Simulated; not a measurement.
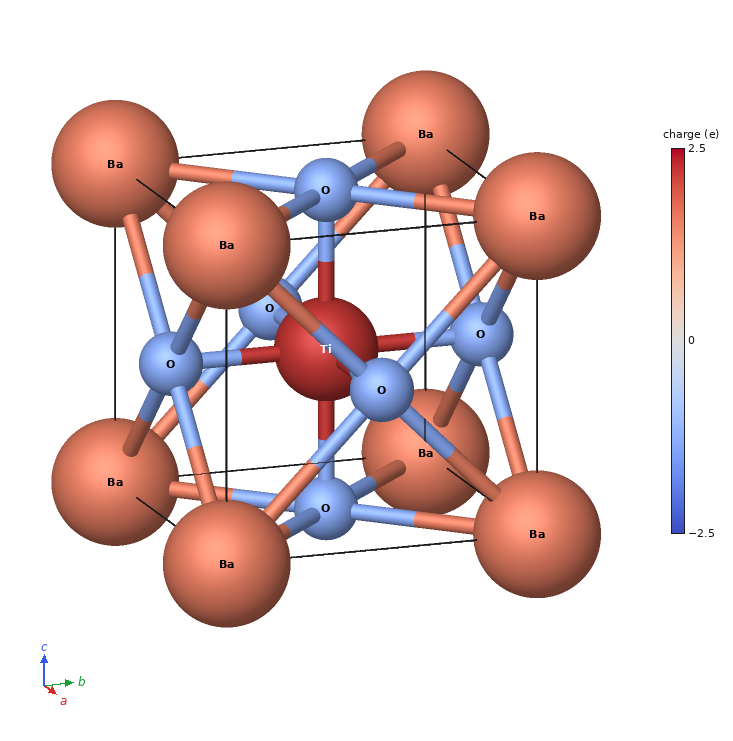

Ball-and-stick drawing of the structure, looking slightly off an axis. The wireframe shows the simulation cell. The atoms of this BaTiO3 cell are coloured by their Bader charge.

Level of theory and settings: DFT, PAW plane waves, PBE, a basis cut at 420 eV, a 7×7×6 sampling of the Brillouin zone, Fermi-Dirac smearing of 0.062 eV, no spin polarisation.

**Interpret the colouring.**

Most positive: Ti; most negative: O. Charges: about Ba +1.5 e; Ti +2.2 e; O -1.3 e.

Origin of the cell: a structure as deposited in the Crystallography Open Database, scaled to 98.8 % of the listed volume. What is shown is the relaxed result from the program, DFT, PAW plane waves, PBE.

Time and hardware: the run behind this (5 atoms in its input) took 27 s of wall time on 2 threads of Arm Neoverse V2. The host was shared with other jobs. The program was a development build.
